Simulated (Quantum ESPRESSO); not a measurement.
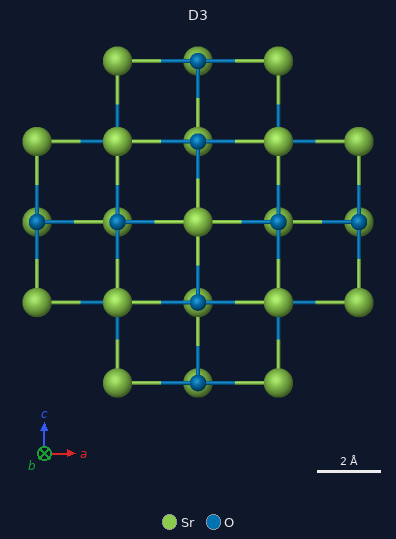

A crystal of SrO (set up in Fm-3m), relaxed (cell and atoms) with several dispersion corrections. The picture shows the result with D3. Style: ball-and-stick. Shown: the conventional cell (4 times the calculation's cell), along the b axis. Lengths and directions refer to the drawn axes.

Computed with Quantum ESPRESSO 7.5: PBE, PseudoDojo 0.4.1 SR PBE standard. (plane-wave cutoff 1143 eV; k-point mesh 9 × 9 × 9; occupations fermi-dirac; smearing width 0.05 eV; no spin polarisation)

```json
{"dispersion correction": "D3", "volume (Å³/atom)": "17.115", "a (Å)": "5.154"}
{"dispersion correction": "none", "volume (Å³/atom)": "17.479", "a (Å)": "5.190"}
{"dispersion correction": "D3(BJ)", "volume (Å³/atom)": "17.076", "a (Å)": "5.150"}
{"dispersion correction": "D3M(BJ)", "volume (Å³/atom)": "?", "a (Å)": "?"}
{"dispersion correction": "D2", "volume (Å³/atom)": "16.689", "a (Å)": "5.111"}
```

Q: Fill in the missing row.

A: With D3M(BJ) the volume is the smallest of the series, below D2 (16.689). The calculation gives 14.828 Å³/atom (a = 4.913 Å). In order of volume: D3M(BJ) < D2 < D3(BJ) < D3 < none; the spread is 17.9 %.

Whether another phase lies lower wasn't checked.

Timing: 5 timed runs behind this (inputs of 2 atoms) took 60 to 85 s of wall time each (median 71 s), on one thread of AMD EPYC 9B14 (Zen 4). Among them: PBE+D2 cell relaxation, 60 s; PBE+D3 cell relaxation, 70 s; PBE+D3(BJ) cell relaxation, 71 s; PBE cell relaxation, 71 s. Launch command: `OMP_NUM_THREADS=1 pw.x -in pw.in > pw.out`. This isn't a like-for-like benchmark. The hosts were shared with other jobs.
